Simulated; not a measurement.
System: Mn₂Sn, space group P6_3/mmc (No. 194).

Input file:
```
crystal:
  lattice:
    - [4.3800001738, -1.0e-10, 0.0]
    - [-2.1900000869, 3.7931914191, 0.0]
    - [0.0, 0.0, 5.5000009081]
  atoms:
    - { symbol: Mn, position: [0.0, 0.0, 0.0], spin: 3.02 }
    - { symbol: Mn, position: [0.0, 0.0, 0.5], spin: 3.02 }
    - { symbol: Mn, position: [0.3333333333, 0.6666666667, 0.75], spin: 2.91 }
    - { symbol: Mn, position: [0.6666666667, 0.3333333333, 0.25], spin: 2.91 }
    - { symbol: Sn, position: [0.3333333333, 0.6666666667, 0.25] }
    - { symbol: Sn, position: [0.6666666667, 0.3333333333, 0.75] }
basis:
  ecutwfc: 420
  ecutrho_ratio: 4
kpoints:
  mp_grid: { grid: [8, 8, 6] }
  band_path:
    path:
      - [[0.0, 0.0, 0.0], [0.5, 0.0, 0.0], [0.33333333, 0.33333333, 0.0], [0.0, 0.0, 0.0], [0.0, 0.0, 0.5], [0.5, 0.0, 0.5], [0.33333333, 0.33333333, 0.5], [0.0, 0.0, 0.5]]
      - [[0.5, 0.0, 0.5], [0.5, 0.0, 0.0]]
      - [[0.33333333, 0.33333333, 0.5], [0.33333333, 0.33333333, 0.0]]
    npoints: 6
hamiltonian:
  xc: lda
scf:
  occupations: { method: gaussian, width: 0.05 }
  lower_state_search: "off"
output:
  forces: true
  stress: true
  eigenvalues: true
  populations: true
  eigenstates:
    nscf_kmesh: { grid: [8, 8, 6] }
    top_band: c61
    exchange_couplings: { magnetic: [{ site: 0 }, { site: 1 }, { site: 2 }, { site: 3 }] }
    magnetocrystalline_anisotropy: {}
magnetization:
  spin_polarized: true
checkpoint:
  read: start.run
  write: ck
  compress: false
  write_wavefunctions: false
  write_every: 100000
```

Command:
```bash
dft run input.yaml --threads 8 --pin off --max-ram 15360MiB --backend cpu --events-out ev --progress --plain --runs-dir out
```

Method: plane-wave density functional theory, PAW datasets, Gaussian smearing 0.05 eV: exchange couplings of a collinear magnet by the force theorem, energy is minus the sum of J e_i.e_j over ordered pairs of unit vectors (each pair twice, positive J parallel). Level: LDA, collinear spin. The state reached is ferromagnetic.

PAW set soft_2; wave cutoff 420 eV; k mesh 8×8×6.

What does the calculation give for the exchange couplings J of atom 1 (Mn) to its nearest 10 shells of magnetic neighbours? The cases: 2.75 Å; 2.88 Å 1; 2.88 Å 2; 4.38 Å; 4.84 Å 1; 4.84 Å 2; 5.17 Å; 5.24 Å 1; 5.24 Å 2; 5.50 Å.

The nearest shell has J = −5.6 meV, which favours antiparallel moments. The least value, −6.5 meV, is that of 2.88 Å 1 and 2.88 Å 2, and the largest, 5.7 meV, that of 5.50 Å. In rising order: 2.88 Å 1 (−6.5), 2.88 Å 2 (−6.5), 2.75 Å (−5.6), 4.84 Å 1 (−3.2), 4.84 Å 2 (−3.2), 5.24 Å 1 (−2.5), 5.24 Å 2 (−2.5), 5.17 Å (0.1), 4.38 Å (1.8), 5.50 Å (5.7), in meV. The number of such neighbours is 2 for 2.75 Å, 3 for 2.88 Å 1, 3 for 2.88 Å 2, 6 for 4.38 Å, 3 for 4.84 Å 1, 3 for 4.84 Å 2, 12 for 5.17 Å, 3 for 5.24 Å 1, 3 for 5.24 Å 2 and 2 for 5.50 Å. The partner atom is 2 for 2.75 Å, 3 for 2.88 Å 1, 4 for 2.88 Å 2, 1 for 4.38 Å, 3 for 4.84 Å 1, 4 for 4.84 Å 2, 2 for 5.17 Å, 3 for 5.24 Å 1, 4 for 5.24 Å 2 and 1 for 5.50 Å.

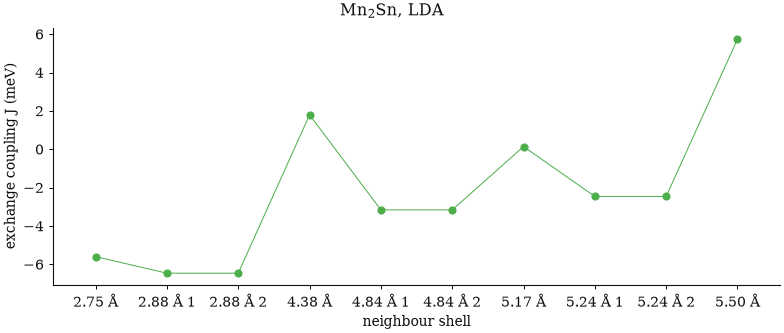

Keep in mind: a known weakness of the program can leave such a cell on a higher state; couplings not converged in the mesh; no spin-orbit coupling, which matters for these elements; not tested for a lower state; the saved state is not the lowest.

Run time: the run behind this (6 atoms in its input, 2 SCF iterations) took 2.7 min (wall time) on 8 threads of Intel Xeon at 2.7 GHz, with a peak memory of 2 GiB. The host was shared, so the time is rough. The program was a development build.
